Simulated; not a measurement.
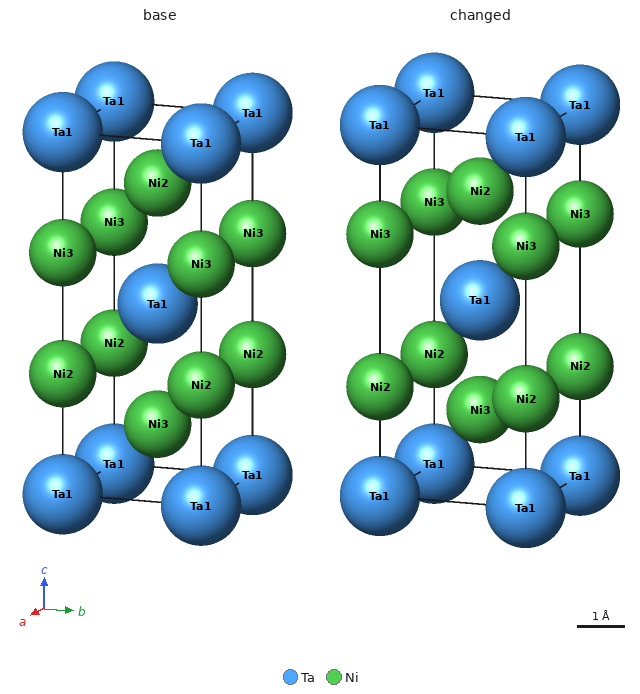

Left: crystalline TaNi₂ (set up in I4/mmm) in its unrelaxed database cell. Right: the same structure after one change, at the same scale. The picture is a spheres-only view of the conventional cell (2 times the calculation's cell), seen slightly off an axis. Lengths and directions refer to the drawn axes.

Theory: DFT PBE, scalar-relativistic, plane waves, PAW. Set-up: plane-wave cutoff 420 eV; occupations gaussian; smearing width 0.1 eV; no spin polarisation. The k-mesh is chosen for each cell (18×18×18, 16×16×16).

What distinguishes the right structure from the left one?

Answer. The cell is strained by +2.4 % along c and +5.4 % across it (volume +13.8 %) and the Ni atoms are displaced by 0.31 Å relative to the cell: Ni3 0.31 Å along +c. No relaxation follows.

And its effect?

Answer. Some distances before and after: Ni–Ni 2.655 → 3.347 Å, Ni–Ta 2.599 → 2.889 Å, Ni–Ta 2.647 → 2.398 Å, Ni–Ni 2.595 → 2.464 Å. The space group stays I4/mmm (No. 139). Energy change: +424 meV per atom. (The two runs use different k-meshes.) The pressure goes from 0.4 to −13.9 GPa. The principal stresses (compression positive) are −7.0 GPa along c and −17.4 GPa across it. The largest forces, 2.4 eV/Å, act on Ni2 and Ni3; on Ni2 it points along +c. The forces point straight back along the displacements (cosine −1.00). It is metallic before and after.

Timing: two timed runs behind this (PBE single point; inputs of 3 atoms) needed 16 s of wall time each, on one thread (processor not recorded). Launch command: `dft run input.yaml --threads 1 --pin off --max-ram 2560MiB --backend cpu --events-out ev --progress --plain --runs-dir out`. The program was a development build.
